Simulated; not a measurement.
Ag: geometry relaxation (part 2 of 2)

Continued. System: Ag (P6₃/mmc, 4 atoms in the cell). Method: DFT PBEsol, scalar-relativistic, plane waves, PAW, no spin polarisation; cutoff 420 eV, 18×18×4 k-mesh, Gaussian smearing of 0.1 eV. The structure derives from an entry of the Crystallography Open Database.

```
basis re-selected at this cell: Δ(F+E_penalty+E_count) = +1.618e-3 eV, ΔP = +0.007 GPa vs the last step (what re-selecting the basis moved, of the pressure what is left beyond the Pulay correction that the steps carried, after the strain that the cell walked since its last selection, with what the two solves' SCF thresholds leave and, on support functions, any second-order correction that the steps lacked; it is no measure of the basis error at this ecutwfc). The dense FFT grid was sized anew with the basis: this SCF ran on 20×20×64 points, the steps before it on 20×20×72, so part of this shift can come from that change (see relax.cell in the input reference). This SCF's stress stands 1.07e-2 GPa from its target on what of the cell is left free (relax.cell.stress_tol is 5.00e-2 GPa) and its largest allowed force component is 1.39e-17 eV/Å (relax.f_tol is 5.00e-3 eV/Å): within both
SCF converged after 5 iterations
Free energy (F): -30088.981471 eV
Harris-Foulkes:  -30088.981471 eV  (|F-HF|=7.28e-12)
Internal energy: -30088.977441 eV  (E = F + TS)
E sigma→0 (E₀):  -30088.979456 eV
Entropy (-TS):   -0.004029 eV (-1.007 meV/atom)
Fermi energy:    17.700680 eV
--- Per-component energies (eV) ---
  E_band       = -911.613804
  E_kinetic    = 2109.893275
  E_local      = -8632.672752  (includes V_loc(G=0)·N_el)
  E_nonlocal   = 329.700447
  E_hartree    = 3931.893271
  E_xc         = -735.393551
  E_vxc        = -938.366380  (∫ρ·V_xc dr)
  E_paw        = -15337.711660  (= ΣΔE_a)
  E_vpaw       = -1643.955964  (= ΣTr[D̂ρ^β])
  E_aug_tail   = 0.001195  (compensation charges beyond the density's cutoff)
  E_ewald      = -11755.978623
  E_core_change = 1.290956  (= ΣΔE_core)
  E_smearing   = -0.004029  (= −TS)
  E_closure    = 0.000000  (closes the sum)
  Σ components = -30088.981471   (vs F -30088.981471, Δ=0.00e0)
--- Forces (eV/Å), atoms counted from 1 ---
  atom   1  Ag     0.00000000    -0.00000000     0.00000000
  atom   2  Ag     0.00000000     0.00000000     0.00000000
  atom   3  Ag     0.00000000    -0.00000000    -0.00000000
  atom   4  Ag     0.00000000    -0.00000000     0.00000000
  max |Σ_I F_I| component: 5.26e-31 eV/Å
--- Stress (GPa, compression-positive) ---
        0.010666      -0.000000       0.000000
       -0.000000       0.010666       0.000000
        0.000000       0.000000      -0.000378
  P = ⅓ Tr σ = 0.0070 GPa (0.070 kbar)
--- Band table (eV; the first three rows and the last of 111) ---
  k-point 0: bands = ["-74.2136", "-74.2063", "-74.2002", "-74.1929", "-37.8038", "-37.7152", "-37.7103", "-37.6451", "-37.6451", "-37.6341", "-37.6341", "-37.6274", "-37.6274", "-37.6208", "-37.6163", "-37.6163", "9.6797", "11.1302", "11.1356", "11.1650", "12.8416", "12.8416", "12.8437", "12.8437", "12.8733", "13.0616", "13.0700", "13.0818", "13.0818", "13.1180", "13.1180", "13.7349", "13.7349", "14.0769", "14.0769", "14.3155", "14.3155", "14.7366", "14.7366", "17.1943", "21.4650", "29.0337", "29.0697", "33.0434", "33.2477", "34.1569"]
  k-point 1: bands = ["-74.2129", "-74.2081", "-74.1984", "-74.1937", "-37.7969", "-37.7478", "-37.6776", "-37.6441", "-37.6441", "-37.6371", "-37.6371", "-37.6278", "-37.6244", "-37.6244", "-37.6174", "-37.6174", "9.8056", "10.6821", "11.1905", "11.2842", "12.7724", "12.8435", "12.8664", "12.8664", "12.8738", "12.8738", "13.0404", "13.0404", "13.0736", "13.0736", "13.7879", "13.7879", "13.9001", "14.0151", "14.0151", "14.4034", "14.4034", "14.6881", "14.6881", "16.4629", "22.4019", "26.6445", "31.3548", "33.1552", "33.3077", "33.8571"]
  k-point 2: bands = ["-74.2109", "-74.2109", "-74.1957", "-74.1957", "-37.7772", "-37.7772", "-37.6478", "-37.6478", "-37.6412", "-37.6412", "-37.6412", "-37.6412", "-37.6203", "-37.6203", "-37.6203", "-37.6203", "10.1657", "10.1657", "11.2512", "11.2512", "12.7783", "12.7783", "12.9181", "12.9181", "12.9181", "12.9181", "12.9946", "12.9946", "12.9946", "12.9946", "13.9015", "13.9015", "13.9015", "13.9015", "14.5600", "14.5600", "14.5600", "14.5600", "15.1329", "15.1329", "24.3522", "24.3522", "33.0329", "33.0329", "33.3710", "33.3710"]
  k-point 110: bands = ["-74.1921", "-74.1921", "-74.1861", "-74.1861", "-37.7589", "-37.7589", "-37.7486", "-37.7486", "-37.7294", "-37.7294", "-37.7171", "-37.7171", "-37.6709", "-37.6709", "-37.6676", "-37.6676", "11.7777", "11.7777", "12.0919", "12.0919", "12.3374", "12.3374", "12.5065", "12.5065", "12.9315", "12.9315", "12.9513", "12.9513", "13.6610", "13.6610", "13.9981", "13.9981", "14.5946", "14.5946", "14.7298", "14.7298", "21.1849", "21.1849", "21.1854", "21.1854", "21.6012", "21.6012", "24.7186", "24.7186", "25.2145", "25.2145"]
--- Relaxed structure (5 steps of the walk, 5 accepted, 1 SCFs on fresh bases) ---
  F+E_penalty+E_count = -30088.98147061 eV   max|allowed force component| = 1.388e-17 eV/Å   (the final SCF, on the basis selected at the relaxed cell)
  cell:  # Å, volume = 66.6560 Å³
    - [2.870953173370649, -2.88615219619131e-34, 0.0]
    - [-1.4354765866853245, 2.486318381214532, 0.0]
    - [0.0, 0.0, 9.338058884242244]
  atoms:
    - { symbol: Ag, position: [0.3333333333333332, 0.6666666666666665, 0.24999999999999997] }
    - { symbol: Ag, position: [0.6666666666666666, 0.33333333333333326, 0.7499999999999999] }
    - { symbol: Ag, position: [-8.870217776324861e-36, 1.0584609384594567e-35, 5.105720529651578e-35] }
    - { symbol: Ag, position: [-3.1074355837834214e-35, -1.0885593537711004e-35, 0.49999999999999994] }
```

### Trajectory as extended XYZ (Å, eV, eV/Å), 6 frames, from step=1 to step=6
```
4
Lattice="2.8862 0.0000 0.0000 -1.4431 2.4995 0.0000 0.0000 0.0000 10.0000" Properties=species:S:1:pos:R:3:forces:R:3 step=1 energy=-30088.79605 pressure_GPa=-6.92
Ag    0.0000    1.6663    2.5000    0.0000   0.0000   0.0000
Ag    1.4431    0.8332    7.5000    0.0000   0.0000   0.0000
Ag    0.0000    0.0000    0.0000    0.0000   0.0000   0.0000
Ag    0.0000    0.0000    5.0000    0.0000   0.0000   0.0000
4
Lattice="2.8277 0.0000 0.0000 -1.4138 2.4488 0.0000 0.0000 0.0000 9.5095" Properties=species:S:1:pos:R:3:forces:R:3 step=2 energy=-30088.95866 pressure_GPa=1.70
Ag    0.0000    1.6325    2.3774    0.0000   0.0000   0.0000
Ag    1.4138    0.8163    7.1321    0.0000   0.0000   0.0000
Ag    0.0000    0.0000    0.0000    0.0000   0.0000   0.0000
Ag    0.0000    0.0000    4.7547    0.0000   0.0000   0.0000
4
Lattice="2.8577 0.0000 0.0000 -1.4288 2.4748 0.0000 0.0000 0.0000 9.3829" Properties=species:S:1:pos:R:3:forces:R:3 step=3 energy=-30088.98098 pressure_GPa=0.56
Ag    0.0000    1.6499    2.3457    0.0000   0.0000   0.0000
Ag    1.4288    0.8249    7.0372    0.0000   0.0000   0.0000
Ag    0.0000    0.0000    0.0000    0.0000   0.0000   0.0000
Ag    0.0000    0.0000    4.6914    0.0000   0.0000   0.0000
4
Lattice="2.8708 0.0000 0.0000 -1.4354 2.4862 0.0000 0.0000 0.0000 9.3340" Properties=species:S:1:pos:R:3:forces:R:3 step=4 energy=-30088.98309 pressure_GPa=0.06
Ag    0.0000    1.6575    2.3335    0.0000   0.0000   0.0000
Ag    1.4354    0.8287    7.0005    0.0000   0.0000   0.0000
Ag    0.0000    0.0000    0.0000    0.0000   0.0000   0.0000
Ag    0.0000    0.0000    4.6670    0.0000   0.0000   0.0000
4
Lattice="2.8710 0.0000 0.0000 -1.4355 2.4863 0.0000 0.0000 0.0000 9.3381" Properties=species:S:1:pos:R:3:forces:R:3 step=5 energy=-30088.98309 pressure_GPa=-0.00
Ag    0.0000    1.6575    2.3345    0.0000   0.0000   0.0000
Ag    1.4355    0.8288    7.0035    0.0000   0.0000   0.0000
Ag    0.0000    0.0000    0.0000    0.0000   0.0000   0.0000
Ag    0.0000    0.0000    4.6690    0.0000   0.0000   0.0000
4
Lattice="2.8710 0.0000 0.0000 -1.4355 2.4863 0.0000 0.0000 0.0000 9.3381" Properties=species:S:1:pos:R:3:forces:R:3 step=6 energy=-30088.98147 pressure_GPa=0.01
Ag    0.0000    1.6575    2.3345    0.0000   0.0000   0.0000
Ag    1.4355    0.8288    7.0035    0.0000   0.0000   0.0000
Ag    0.0000    0.0000    0.0000    0.0000   0.0000   0.0000
Ag    0.0000    0.0000    4.6690    0.0000   0.0000   0.0000
```

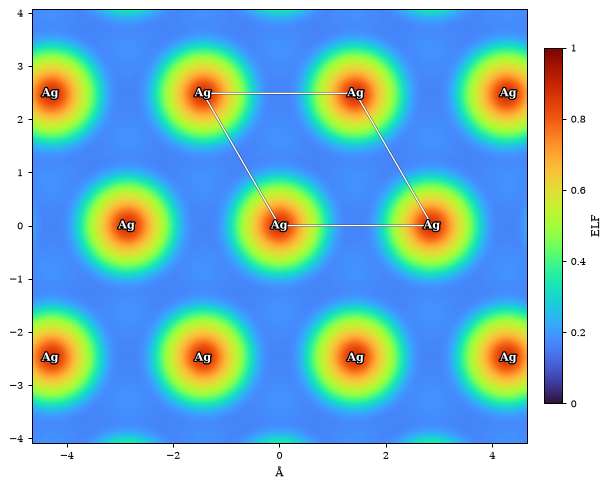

Fig. 1: ELF on the (001) plane of the conventional cell. The section cuts through Ag sites. Ag–Ag (2.87 Å): the ELF is about 0.15 at the midpoint; no shared electron pair. The strong features right at Ag lie inside the PAW spheres (semicore, d or f shells) and say nothing about bonding. In a PAW calculation such maps are meaningful between the atoms, not at the nuclei.

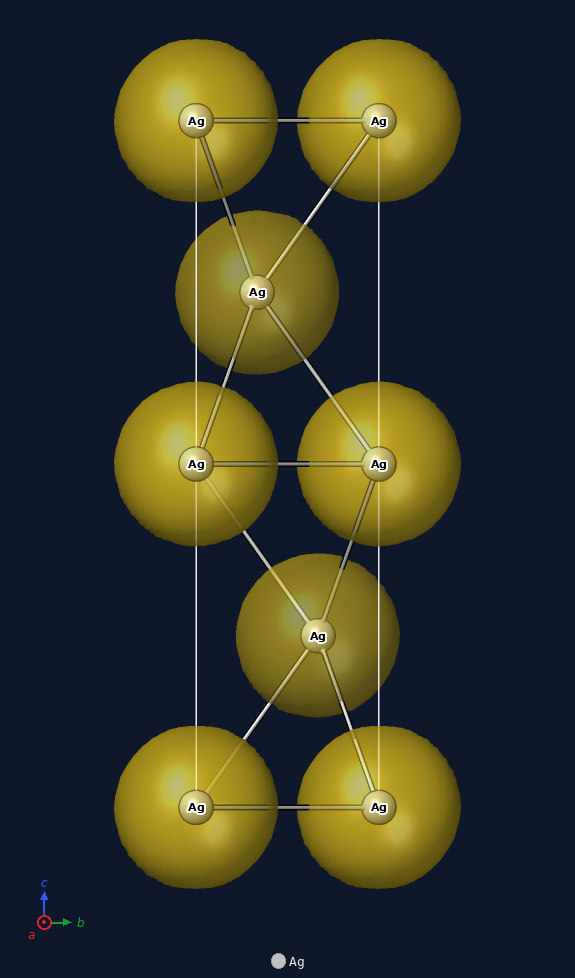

Fig. 2: Isosurface of the valence pseudo-density at 0.4 e/Å³ (yellow), seen along the a axis. Sticks mark near contacts. The outline is the cell set on symmetry axes. At this value the density breaks into separate islands; it holds about 90 % of the electrons treated as valence (semicore included). It is pinched off along the Ag–Ag (2.86 Å) contacts. On the grid the lowest density along these lines, outside the cores, is 0.23 e/Å³ (Ag–Ag, 2.86 Å).

This output came from the following input.

### The input
```yaml
crystal:
  lattice:
    - [2.8861989086, 0.0, 0.0]
    - [-1.4430994543, 2.4995215753, 0.0]
    - [0.0, 0.0, 10.0]
  atoms:
    - { symbol: Ag, position: [0.3333333333, 0.6666666667, 0.25] }
    - { symbol: Ag, position: [0.6666666667, 0.3333333333, 0.75] }
    - { symbol: Ag, position: [0.0, 0.0, 0.0] }
    - { symbol: Ag, position: [0.0, 0.0, 0.5] }
basis:
  ecutwfc: 420
kpoints:
  mp_grid: { grid: [18, 18, 4] }
hamiltonian:
  xc: pbesol
scf:
  occupations: { method: gaussian, width: 0.1 }
output:
  forces: true
  stress: true
  eigenvalues: true
  write_density: true
  write_potential: true
  elf: true
  volumetric_format: npy
relax:
  adjacent_minimum: "off"
  f_tol: 0.005
  max_steps: 80
  cell: { stress_tol: 0.05 }
```

Run as:
```bash
dft run input.yaml --threads 2 --pin off --max-ram 5120MiB --backend cpu --events-out ev --progress --plain --runs-dir out
```

### Summary

| quantity | value |
| --- | --- |
| outcome | converged |
| space group (tolerance 0.01 Å) | P6₃/mmc (194) |
| electrons treated | 76 |
| free energy | −30088.9815 eV |
| Fermi energy | 17.701 eV |
| gap on the k-point mesh | none (metallic) |
| pressure | 0.01 GPa |
| final volume | 66.66 Å³ |
| largest force (length of the vector) at the end | under 0.001 eV/Å |
| final cell | a = 2.871 Å, b = 2.871 Å, c = 9.338 Å, α = 90.00°, β = 90.00°, γ = 120.00° |
| hardware | 2 threads of Intel Xeon (Sapphire Rapids), 32 GiB of memory available, shared host |
| wall time | 48 s (CPU time 94 s) |
| peak memory | 0.61 GiB |
